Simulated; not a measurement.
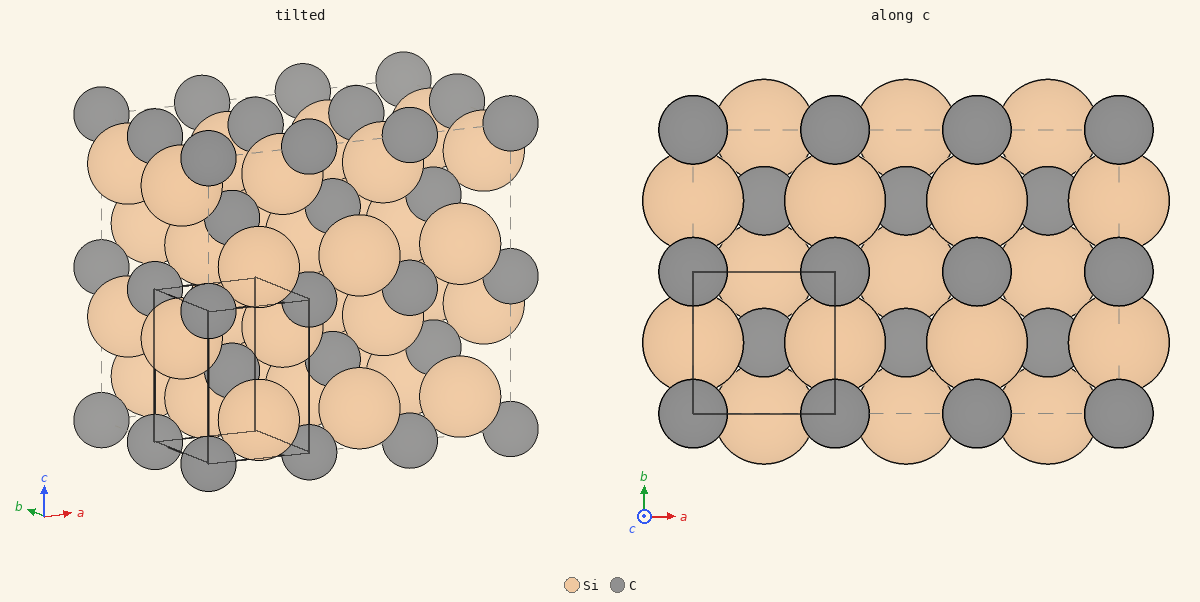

A space-filling rendering, viewed slightly off an axis and along the c axis. A block of 3×2×2 cells is shown, with one conventional unit cell in solid outline.

SiC, space group I-4m2 (No. 119), a = 3.08 Å, b = 3.08 Å, c = 4.23 Å, α = 90.00°, β = 90.00°, γ = 90.00°.

Theory: G0W0 on PBE, plane waves, PAW. Numerical settings: a kinetic-energy cutoff of 420 eV, k-points about 0.42 Å⁻¹ apart, no spin polarisation.

### What is the electronic character?

A semiconductor with a GW gap of 1.84 eV on the k-mesh; by the Kohn–Sham levels that the GW step starts from, with a gap of 1.02 eV, indirect; the smallest direct gap is 4.54 eV.

Starting structure: a structure listed in the Materials Project. Earlier steps of the study may have refined or changed the cell and positions. It was the input of a calculation with the program.

Run time: the run behind this (2 atoms in its input) took 20 s on 4 threads of Arm Neoverse V1, with a peak memory of 0.33 GiB. The host was shared, and the program was a development build.
